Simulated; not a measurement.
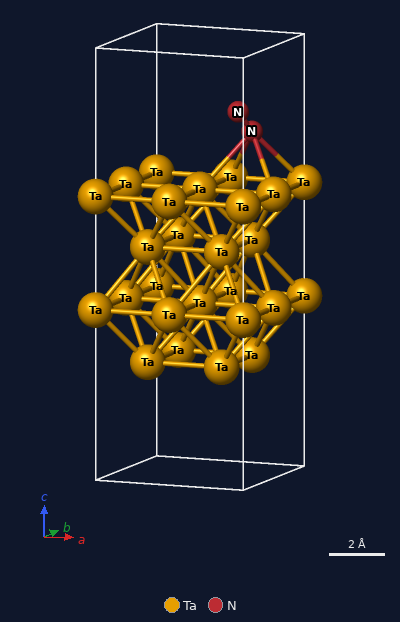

Fig. 1: The input geometry (ball-and-stick view of the cell of the calculation, with the vacuum cut short, seen slightly off an axis). An atom can appear more than once, as a periodic image.

# Geometry relaxation of Ta8N (part 1 of 3)

System: Ta8N (slab, 18 atoms in the cell).
Method: DFT PBE+D3(BJ), scalar-relativistic, plane waves, PAW, no spin polarisation.

The structure derives from an entry of the Crystallography Open Database. The input holds or restrains some coordinates. It belongs to a series of runs on one base structure; here: 1 N2 a cell, tilted, over a Ta atom of a lower plane.

Input
```yaml
crystal:
  lattice:
    - [5.9136804077, 0.0, 0.0]
    - [0.0, 5.9136804077, 0.0]
    - [0.0, 0.0, 25.095905277]
  atoms:
    - { symbol: Ta, position: [0.25, 0.25, 0.3187771037] }
    - { symbol: Ta, position: [0.25, 0.75, 0.3187771037] }
    - { symbol: Ta, position: [0.75, 0.25, 0.3187771037] }
    - { symbol: Ta, position: [0.75, 0.75, 0.3187771037] }
    - { symbol: Ta, position: [0.5, 0.5, 0.4020895699] }
    - { symbol: Ta, position: [0.5, 0.0, 0.4020895699] }
    - { symbol: Ta, position: [0.0, 0.5, 0.4020895699] }
    - { symbol: Ta, position: [0.0, 0.0, 0.4020895699] }
    - { symbol: Ta, position: [0.75, 0.75, 0.4910020982] }
    - { symbol: Ta, position: [0.75, 0.25, 0.4910020982] }
    - { symbol: Ta, position: [0.25, 0.75, 0.4910020982] }
    - { symbol: Ta, position: [0.25, 0.25, 0.4910020982] }
    - { symbol: Ta, position: [0.0, 0.0, 0.5717591181] }
    - { symbol: Ta, position: [0.0, 0.5, 0.5717591181] }
    - { symbol: Ta, position: [0.5, 0.0, 0.5717591181] }
    - { symbol: Ta, position: [0.5, 0.5, 0.5717591181] }
    - { symbol: "N", position: [0.75, 0.75, 0.6530472795] }
    - { symbol: "N", position: [0.7024022211, 0.6362276605, 0.6858613977] }
basis:
  ecutwfc: 420
kpoints:
  mp_grid: { grid: [3, 3, 1] }
hamiltonian:
  xc: pbe
  dispersion: d3bj
scf:
  occupations: { method: gaussian, width: 0.1 }
output:
  forces: true
  eigenvalues: true
  write_density: true
  write_potential: true
  elf: true
  volumetric_format: npy
relax:
  adjacent_minimum: "off"
  f_tol: 0.04
  max_steps: 100
  constraints: [{ sites: [0, 1, 2, 3, 4, 5, 6, 7] }]
efield:
  axis: 3
  dipole_correction: true
  ramp_width: 0.04
```

Launched with:
```bash
dft run input.yaml --threads 4 --pin off --max-ram 12288MiB --backend cpu --events-out ev --progress --plain --runs-dir out
```

Log
```
Engine: dft, x86_64-unknown-linux-gnu
Pseudopotentials: kind: paw
Pseudopotential: Ta, paw, valence charge 13, recommended cutoff 420 eV (normal), Ta.paw
Pseudopotential: N, paw, valence charge 5, recommended cutoff 420 eV (normal), N.paw
Functional definition: PBE
  parameter kappa = 0.804
  parameter beta = 0.06672455060314922
  exchange = pbe_x(kappa = kappa, mu = beta*pi^2/3)
  correlation = pbe_c(beta = beta)
Crystal: 18 atoms, lattice volume = 877.644 Å³
Basis set: ecut = 420 eV, 17103 PW (Γ), exchange–correlation on 80×80×360 points (8 copies of the dense FFT grid, shifted against one another)
Bands: 131, of which v1, the nominal top of the filled ones, is band 109 counted from 1 (108 counted from 0)
Symmetry: 1 space group operations
Space group: P1 (ITA 1), of the structure as read, at distance tolerance 9.6e-5 Å
k-points: 5 of 9 (time reversal used)
Non-local potential: Ta, projectors of the file, l = 0: 3, l = 1: 2, l = 2: 2, l = 3: 1
Non-local potential: N, projectors of the file, l = 0: 2, l = 1: 2, l = 2: 1
PAW form: soft (Blöchl's): semilocal exchange-correlation on the pseudo side does not see the compensation charge
PAW one-centre angular grid: Ta, 590 points (default); XC on 64 Gauss nodes
PAW one-centre angular grid: N, 110 points (default); XC on 64 Gauss nodes
Initial density: superposition of atomic densities (neutral atoms: chi_scale 0, normalization atom), corrected by the library's trained network
Initial wavefunctions: pseudopotential atomic-orbital guess
Functional: x = pbe(κ = 0.804, μ = 0.2195149727645171), c = pbe(β = 0.06672455060314922)
SCF iter   1: F=—  HF=-159677.016192 eV  |F-HF|=—  |Δ(HF+E_count)|=         —  Δρ=7.37e-3  dr2=5.39e0  ethr=1.77e-3  p=-0.132 e·Å  D=-2.72e-2 V/Å  ΔV_dip=0.68 eV  dr2_dipole=3.04e0  V_vac-E_F(+/−)=4.74/4.06 eV  ⟨swp⟩=10.4  Hψ=3001  notcnv=0
efield: sawtooth ramp at fractional position 0.9823 (placed from the atoms, in the widest stretch of the axis that holds none; the zero of the levels goes with the place), width 0.0400; the density the first Hamiltonian is built on has a dipole p = -0.132 e·Å; the dipole correction subtracts the counter field D = -2.72e-2 V/Å, which shifts the + side's vacuum level by +0.68 eV against the − side's; the planar-averaged density in the ramp window peaks in size at 4.1e-5 e/Å³
preconditioner: auto → LDOS  [metal: Δε(μ)=0.016 eV  Ē_g=3.803 eV  σ=0.100 eV  W_gap=0.09  n_scr=140 (ndim 8)  ℏωp=11.8 eV  f_vac=0.551  D(μ)=21.38/eV (n_scr^D=120)  β→1.0]
SCF iter   2: F=—  HF=-159676.825567 eV  |F-HF|=—  |Δ(HF+E_count)|=   1.91e-1  Δρ=2.40e-3  dr2=1.74e-1  ethr=1.77e-3  p=0.075 e·Å  D=1.56e-2 V/Å  ΔV_dip=-0.39 eV  dr2_dipole=1.93e-2  V_vac-E_F(+/−)=4.24/4.63 eV  ⟨swp⟩=2.2  Hψ=788  notcnv=0  defer=21
SCF iter   3: F=—  HF=-159676.827942 eV  |F-HF|=—  |Δ(HF+E_count)|=   2.37e-3  Δρ=1.44e-3  dr2=4.71e-2  ethr=7.99e-5  p=0.050 e·Å  D=1.03e-2 V/Å  ΔV_dip=-0.26 eV  dr2_dipole=3.11e-3  V_vac-E_F(+/−)=4.22/4.48 eV  ⟨swp⟩=3.4  Hψ=1223  notcnv=0  defer=31
SCF iter   4: F=—  HF=-159676.821817 eV  |F-HF|=—  |Δ(HF+E_count)|=   6.13e-3  Δρ=4.72e-4  dr2=4.21e-3  ethr=2.16e-5  p=0.066 e·Å  D=1.35e-2 V/Å  ΔV_dip=-0.34 eV  dr2_dipole=5.67e-6  V_vac-E_F(+/−)=4.20/4.54 eV  ⟨swp⟩=2.0  Hψ=876  notcnv=0  defer=31
SCF iter   5: F=—  HF=-159676.822427 eV  |F-HF|=—  |Δ(HF+E_count)|=   6.10e-4  Δρ=2.07e-4  dr2=6.23e-4  ethr=1.93e-6  p=0.068 e·Å  D=1.40e-2 V/Å  ΔV_dip=-0.35 eV  dr2_dipole=1.28e-5  V_vac-E_F(+/−)=4.18/4.53 eV  ⟨swp⟩=2.4  Hψ=890  notcnv=0  defer=26
SCF iter   6: F=—  HF=-159676.822611 eV  |F-HF|=—  |Δ(HF+E_count)|=   1.84e-4  Δρ=6.01e-5  dr2=4.56e-5  ethr=2.86e-7  p=0.069 e·Å  D=1.42e-2 V/Å  ΔV_dip=-0.36 eV  dr2_dipole=6.29e-6  V_vac-E_F(+/−)=4.17/4.53 eV  ⟨swp⟩=2.0  Hψ=1001  notcnv=0  defer=22
SCF iter   7: F=-159676.822641 eV  HF=-159676.822639 eV  |F-HF|=1.93e-6  |Δ(HF+E_count)|=   2.84e-5  Δρ=2.95e-5  dr2=8.02e-6  ethr=1.83e-8  p=0.069 e·Å  D=1.42e-2 V/Å  ΔV_dip=-0.36 eV  dr2_dipole=9.12e-8  V_vac-E_F(+/−)=4.17/4.53 eV  ⟨swp⟩=26.2  Hψ=7797  notcnv=0
SCF 1 converged in 7 iterations: F = -159676.822641 eV  dr2 = 8.02e-6
  greatest PAW one-centre occupation: 0.999 electrons in one spin orbital (limit 2), on the Ta atom at site 15 (counted from 0), in its partial waves of l = 0
relax step   1: F+E_penalty+E_count = -159676.82264130 eV  Δ(F+E_penalty+E_count) = +0.000e0 eV  max|allowed force component| = 2.811e0 eV/Å  Δτ_max = 0.0000 Å  (7 SCF iters, dr2 threshold 4.00e-5 eV, accepted)
Initial density: handed on by an earlier stage of this run
Initial wavefunctions: those handed on with the density
iter 1 solved again at ethr=2.97e-4 eV; its pass at ethr=3.10e-3 eV (dr2=6.48e-1 eV) is discarded
SCF iter   1: F=—  HF=-159677.163405 eV  |F-HF|=—  |Δ(HF+E_count)|=         —  Δρ=9.79e-3  dr2=6.56e-1  ethr=2.97e-4  p=0.069 e·Å  D=1.42e-2 V/Å  ΔV_dip=-0.36 eV  dr2_dipole=2.21e-2  V_vac-E_F(+/−)=4.19/4.55 eV  ⟨swp⟩=1.6  Hψ=2527  notcnv=0  defer=27
efield: sawtooth ramp at fractional position 0.9823 (handed on by an earlier solve), width 0.0400; the density the first Hamiltonian is built on has a dipole p = 0.069 e·Å; the dipole correction subtracts the counter field D = 1.42e-2 V/Å, which shifts the + side's vacuum level by -0.36 eV against the − side's; the planar-averaged density in the ramp window peaks in size at 6.4e-6 e/Å³
preconditioner: auto → LDOS  [metal: Δε(μ)=0.050 eV  Ē_g=3.819 eV  σ=0.100 eV  W_gap=0.27  n_scr=140 (ndim 8)  ℏωp=11.8 eV  f_vac=0.548  D(μ)=17.68/eV (n_scr^D=102)  β→1.0]
SCF iter   2: F=—  HF=-159677.094278 eV  |F-HF|=—  |Δ(HF+E_count)|=   6.91e-2  Δρ=3.55e-3  dr2=1.82e-1  ethr=2.97e-4  p=0.027 e·Å  D=5.52e-3 V/Å  ΔV_dip=-0.14 eV  dr2_dipole=2.79e-4  V_vac-E_F(+/−)=4.39/4.53 eV  ⟨swp⟩=3.0  Hψ=1026  notcnv=0  defer=27
SCF iter   3: F=—  HF=-159677.061331 eV  |F-HF|=—  |Δ(HF+E_count)|=   3.29e-2  Δρ=8.63e-4  dr2=1.67e-2  ethr=8.34e-5  p=0.044 e·Å  D=9.15e-3 V/Å  ΔV_dip=-0.23 eV  dr2_dipole=1.88e-3  V_vac-E_F(+/−)=4.31/4.54 eV  ⟨swp⟩=2.4  Hψ=1085  notcnv=0  defer=27
SCF iter   4: F=—  HF=-159677.058825 eV  |F-HF|=—  |Δ(HF+E_count)|=   2.51e-3  Δρ=2.36e-4  dr2=8.88e-4  ethr=7.64e-6  p=0.042 e·Å  D=8.71e-3 V/Å  ΔV_dip=-0.22 eV  dr2_dipole=1.16e-4  V_vac-E_F(+/−)=4.32/4.53 eV  ⟨swp⟩=2.4  Hψ=1047  notcnv=0  defer=35
SCF iter   5: F=-159677.058896 eV  HF=-159677.058885 eV  |F-HF|=1.16e-5  |Δ(HF+E_count)|=   5.94e-5  Δρ=6.99e-5  dr2=7.65e-5  ethr=4.59e-8  p=0.041 e·Å  D=8.46e-3 V/Å  ΔV_dip=-0.21 eV  dr2_dipole=8.47e-6  V_vac-E_F(+/−)=4.32/4.53 eV  ⟨swp⟩=26.6  Hψ=7821  notcnv=0
SCF 2 converged in 5 iterations: F = -159677.058896 eV  dr2 = 7.65e-5
relax step   2: F+E_penalty+E_count = -159677.05889621 eV  Δ(F+E_penalty+E_count) = -2.363e-1 eV  max|allowed force component| = 1.112e0 eV/Å  Δτ_max = 0.1948 Å  (5 SCF iters, dr2 threshold 1.00e-4 eV, accepted)
[... from here on the SCF iterations and repeated set-up lines of each step are left out, up to the last step ...]
SCF 3 converged in 6 iterations: F = -159677.377620 eV  dr2 = 1.27e-5
relax step   3: F+E_penalty+E_count = -159677.37761979 eV  Δ(F+E_penalty+E_count) = -3.187e-1 eV  max|allowed force component| = 2.022e0 eV/Å  Δτ_max = 0.1950 Å  (6 SCF iters, dr2 threshold 7.73e-5 eV, accepted)
SCF 4 converged in 6 iterations: F = -159677.715119 eV  dr2 = 1.66e-5
relax step   4: F+E_penalty+E_count = -159677.71511857 eV  Δ(F+E_penalty+E_count) = -3.375e-1 eV  max|allowed force component| = 1.636e0 eV/Å  Δτ_max = 0.1220 Å  (6 SCF iters, dr2 threshold 1.00e-4 eV, accepted)
SCF 5 converged in 6 iterations: F = -159678.070287 eV  dr2 = 1.30e-5
relax step   5: F+E_penalty+E_count = -159678.07028733 eV  Δ(F+E_penalty+E_count) = -3.552e-1 eV  max|allowed force component| = 1.806e0 eV/Å  Δτ_max = 0.1940 Å  (6 SCF iters, dr2 threshold 1.00e-4 eV, accepted)
SCF 6 converged in 6 iterations: F = -159678.308069 eV  dr2 = 8.12e-6
relax step   6: F+E_penalty+E_count = -159678.30806948 eV  Δ(F+E_penalty+E_count) = -2.378e-1 eV  max|allowed force component| = 7.110e-1 eV/Å  Δτ_max = 0.1950 Å  (6 SCF iters, dr2 threshold 1.00e-4 eV, accepted)
SCF 7 converged in 6 iterations: F = -159678.592568 eV  dr2 = 1.04e-5
relax step   7: F+E_penalty+E_count = -159678.59256774 eV  Δ(F+E_penalty+E_count) = -2.845e-1 eV  max|allowed force component| = 1.558e0 eV/Å  Δτ_max = 0.1978 Å  (6 SCF iters, dr2 threshold 7.84e-5 eV, accepted)
SCF 8 converged in 6 iterations: F = -159678.872895 eV  dr2 = 4.69e-5
relax step   8: F+E_penalty+E_count = -159678.87289542 eV  Δ(F+E_penalty+E_count) = -2.803e-1 eV  max|allowed force component| = 1.710e0 eV/Å  Δτ_max = 0.1952 Å  (6 SCF iters, dr2 threshold 1.00e-4 eV, accepted)
SCF 9 converged in 6 iterations: F = -159679.099363 eV  dr2 = 5.02e-6
relax step   9: F+E_penalty+E_count = -159679.09936276 eV  Δ(F+E_penalty+E_count) = -2.265e-1 eV  max|allowed force component| = 1.103e0 eV/Å  Δτ_max = 0.1951 Å  (6 SCF iters, dr2 threshold 1.00e-4 eV, accepted)
SCF 10 converged in 5 iterations: F = -159679.326634 eV  dr2 = 3.85e-5
relax step  10: F+E_penalty+E_count = -159679.32663425 eV  Δ(F+E_penalty+E_count) = -2.273e-1 eV  max|allowed force component| = 6.146e-1 eV/Å  Δτ_max = 0.1958 Å  (5 SCF iters, dr2 threshold 1.00e-4 eV, accepted)
SCF 11 converged in 5 iterations: F = -159679.553872 eV  dr2 = 6.60e-5
relax step  11: F+E_penalty+E_count = -159679.55387202 eV  Δ(F+E_penalty+E_count) = -2.272e-1 eV  max|allowed force component| = 5.578e-1 eV/Å  Δτ_max = 0.1971 Å  (5 SCF iters, dr2 threshold 1.00e-4 eV, accepted)
SCF 12 converged in 5 iterations: F = -159679.679073 eV  dr2 = 7.23e-5
relax step  12: F+E_penalty+E_count = -159679.67907299 eV  Δ(F+E_penalty+E_count) = -1.252e-1 eV  max|allowed force component| = 6.847e-1 eV/Å  Δτ_max = 0.1949 Å  (5 SCF iters, dr2 threshold 9.67e-5 eV, accepted)
SCF 13 converged in 6 iterations: F = -159679.834815 eV  dr2 = 1.38e-5
relax step  13: F+E_penalty+E_count = -159679.83481473 eV  Δ(F+E_penalty+E_count) = -1.557e-1 eV  max|allowed force component| = 5.070e-1 eV/Å  Δτ_max = 0.1656 Å  (6 SCF iters, dr2 threshold 1.00e-4 eV, accepted)
SCF 14 converged in 6 iterations: F = -159679.868244 eV  dr2 = 9.84e-6
relax step  14: F+E_penalty+E_count = -159679.86824354 eV  Δ(F+E_penalty+E_count) = -3.343e-2 eV  max|allowed force component| = 4.642e-1 eV/Å  Δτ_max = 0.1951 Å  (6 SCF iters, dr2 threshold 1.00e-4 eV, accepted)
SCF 15 converged in 5 iterations: F = -159679.926792 eV  dr2 = 3.36e-5
relax step  15: F+E_penalty+E_count = -159679.92679200 eV  Δ(F+E_penalty+E_count) = -5.855e-2 eV  max|allowed force component| = 4.618e-1 eV/Å  Δτ_max = 0.1395 Å  (5 SCF iters, dr2 threshold 1.00e-4 eV, accepted)
SCF 16 converged in 6 iterations: F = -159679.835252 eV  dr2 = 2.52e-5
relax step  16: F+E_penalty+E_count = -159679.83525227 eV  Δ(F+E_penalty+E_count) = +9.154e-2 eV  max|allowed force component| = 8.357e-1 eV/Å  Δτ_max = 0.1753 Å  (6 SCF iters, dr2 threshold 1.00e-4 eV, rejected (line search))
SCF 17 converged in 9 iterations: F = -159679.982697 eV  dr2 = 1.50e-8
relax step  17: F+E_penalty+E_count = -159679.98269703 eV  Δ(F+E_penalty+E_count) = -5.591e-2 eV  max|allowed force component| = 2.181e-1 eV/Å  Δτ_max = 0.0849 Å  (9 SCF iters, accepted)
SCF 18 converged in 7 iterations: F = -159680.038518 eV  dr2 = 2.72e-6
relax step  18: F+E_penalty+E_count = -159680.03851782 eV  Δ(F+E_penalty+E_count) = -5.582e-2 eV  max|allowed force component| = 4.000e-1 eV/Å  Δτ_max = 0.0977 Å  (7 SCF iters, dr2 threshold 1.06e-5 eV, accepted)
SCF 19 converged in 6 iterations: F = -159680.159521 eV  dr2 = 1.78e-5
relax step  19: F+E_penalty+E_count = -159680.15952063 eV  Δ(F+E_penalty+E_count) = -1.210e-1 eV  max|allowed force component| = 6.088e-1 eV/Å  Δτ_max = 0.1456 Å  (6 SCF iters, dr2 threshold 3.57e-5 eV, accepted)
SCF 20 converged in 6 iterations: F = -159680.328627 eV  dr2 = 2.16e-5
relax step  20: F+E_penalty+E_count = -159680.32862669 eV  Δ(F+E_penalty+E_count) = -1.691e-1 eV  max|allowed force component| = 7.249e-1 eV/Å  Δτ_max = 0.1937 Å  (6 SCF iters, dr2 threshold 1.00e-4 eV, accepted)
SCF 21 converged in 5 iterations: F = -159680.403829 eV  dr2 = 3.23e-5
relax step  21: F+E_penalty+E_count = -159680.40382914 eV  Δ(F+E_penalty+E_count) = -7.520e-2 eV  max|allowed force component| = 4.929e-1 eV/Å  Δτ_max = 0.1945 Å  (5 SCF iters, dr2 threshold 1.00e-4 eV, accepted)
SCF 22 converged in 5 iterations: F = -159680.432993 eV  dr2 = 1.60e-5
relax step  22: F+E_penalty+E_count = -159680.43299346 eV  Δ(F+E_penalty+E_count) = -2.916e-2 eV  max|allowed force component| = 1.214e-1 eV/Å  Δτ_max = 0.0631 Å  (5 SCF iters, dr2 threshold 1.00e-4 eV, accepted)
SCF 23 converged in 7 iterations: F = -159680.437638 eV  dr2 = 3.20e-8
relax step  23: F+E_penalty+E_count = -159680.43763839 eV  Δ(F+E_penalty+E_count) = -4.645e-3 eV  max|allowed force component| = 8.730e-2 eV/Å  Δτ_max = 0.0258 Å  (7 SCF iters, accepted)
SCF 24 converged in 7 iterations: F = -159680.441710 eV  dr2 = 3.52e-8
relax step  24: F+E_penalty+E_count = -159680.44171013 eV  Δ(F+E_penalty+E_count) = -4.072e-3 eV  max|allowed force component| = 7.467e-2 eV/Å  Δτ_max = 0.0307 Å  (7 SCF iters, accepted)
SCF 25 converged in 7 iterations: F = -159680.448987 eV  dr2 = 6.13e-7
relax step  25: F+E_penalty+E_count = -159680.44898715 eV  Δ(F+E_penalty+E_count) = -7.277e-3 eV  max|allowed force component| = 1.701e-1 eV/Å  Δτ_max = 0.1623 Å  (7 SCF iters, dr2 threshold 2.88e-6 eV, accepted)
SCF 26 converged in 5 iterations: F = -159680.455698 eV  dr2 = 5.80e-6
relax step  26: F+E_penalty+E_count = -159680.45569767 eV  Δ(F+E_penalty+E_count) = -6.711e-3 eV  max|allowed force component| = 8.414e-2 eV/Å  Δτ_max = 0.0623 Å  (5 SCF iters, dr2 threshold 2.12e-5 eV, accepted)
SCF 27 converged in 5 iterations: F = -159680.458414 eV  dr2 = 9.03e-7
relax step  27: F+E_penalty+E_count = -159680.45841444 eV  Δ(F+E_penalty+E_count) = -2.717e-3 eV  max|allowed force component| = 4.614e-2 eV/Å  Δτ_max = 0.0229 Å  (5 SCF iters, dr2 threshold 1.73e-6 eV, accepted)
SCF 28 converged in 6 iterations: F = -159680.458662 eV  dr2 = 6.41e-8
relax step  28: F+E_penalty+E_count = -159680.45866195 eV  Δ(F+E_penalty+E_count) = -2.475e-4 eV  max|allowed force component| = 5.576e-2 eV/Å  Δτ_max = 0.0279 Å  (6 SCF iters, accepted)
```

The PBE+D3(BJ) relaxation behind this (18 atoms in its input) needed 4.6 min of wall time on 4 threads of Intel Xeon 6975P-C (Granite Rapids), with a peak memory of 2.5 GiB. The host was shared, so the time is rough. The program was a development build.
